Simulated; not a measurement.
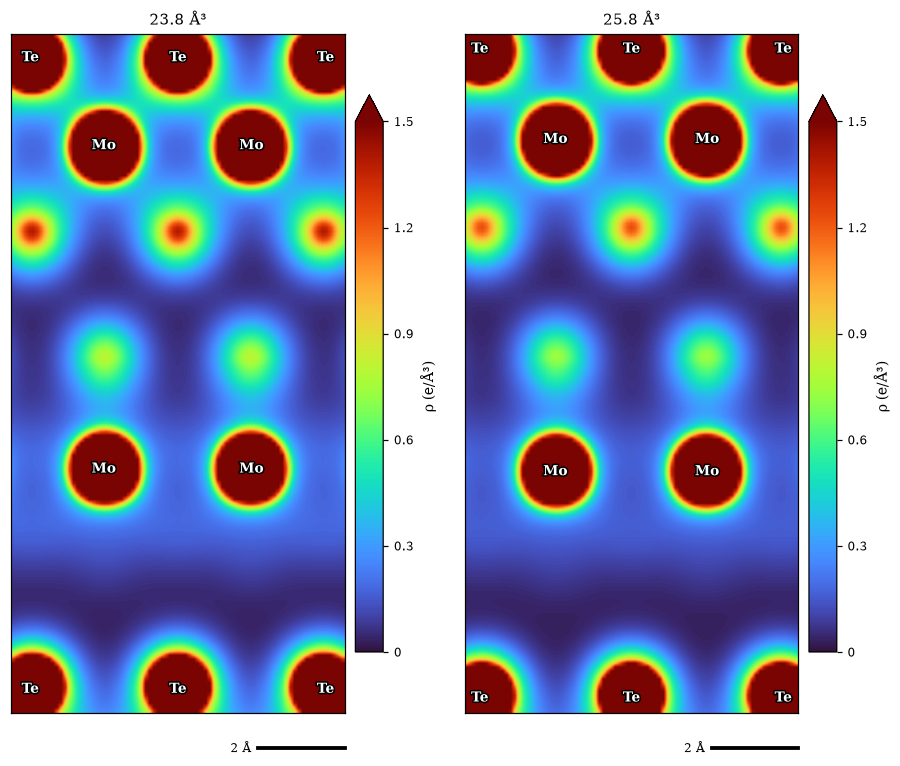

Te2Mo. The valence charge density (pseudo) of cells scaled evenly to different volumes (given per atom above each panel), on the (101̄) plane of each (indices in the axes of the cell below), at one length scale and on one colour scale.

Level of theory: Kohn-Sham DFT of a periodic cell, PBE, built-in PAW small core.

In a PAW calculation such maps are meaningful between the atoms, not at the nuclei.

The largest cell:

```xyz
12
Lattice="6.3719 0.0000 0.0000 0.0000 3.4920 0.0000 -0.9531 0.0000 13.9192" Properties=species:S:1:pos:R:3 pbc="T T T"
Te    5.4371    2.6190    8.4142
Te   -0.0182    0.8730    5.5050
Te    4.9424    0.8730   11.8508
Te    0.4765    2.6190    2.0684
Te    1.7667    2.6190   12.4646
Te    3.6522    0.8730    1.4546
Te    2.2061    0.8730    9.0252
Te    3.2128    2.6190    4.8940
Mo    4.2579    2.6190   13.8162
Mo    1.1609    0.8730    0.1030
Mo    3.8748    0.8730    6.8677
Mo    1.5441    2.6190    7.0515
```

| volume (Å³/atom) | Te–Mo contact in the plane (Å) | ρ at its midpoint (e/Å³) | pressure (GPa) | 
| --- | --- | --- | --- |
| 23.78 | 2.644 | 0.487 | 9.9 | 
| 24.80 | 2.681 | ? | ? | 
| 25.81 | 2.717 | 0.437 | 0.6 | 

Q: Estimate the missing row, and compare with the calculation.

A: Over the known rows ln ρ falls by 1.48 per Å of Te–Mo distance (the line through the two), which gives 0.461 e/Å³ at 2.681 Å; the calculation gives 0.462 e/Å³. For the pressure, a straight line in volume between the neighbouring rows gives 5.2 GPa; the calculation gives 4.7, lower because pressure rises ever faster on compression.

Timing: 3 timed runs behind this (PBE single point; inputs of 12 atoms) took 42 to 46 s of wall time each, on 2 threads of Arm Neoverse V1. Launch command: `dft run input.yaml --threads 2 --pin off --max-ram 5120MiB --backend cpu --events-out ev --progress --plain --runs-dir out`. The hosts were shared, and the program was a development build.
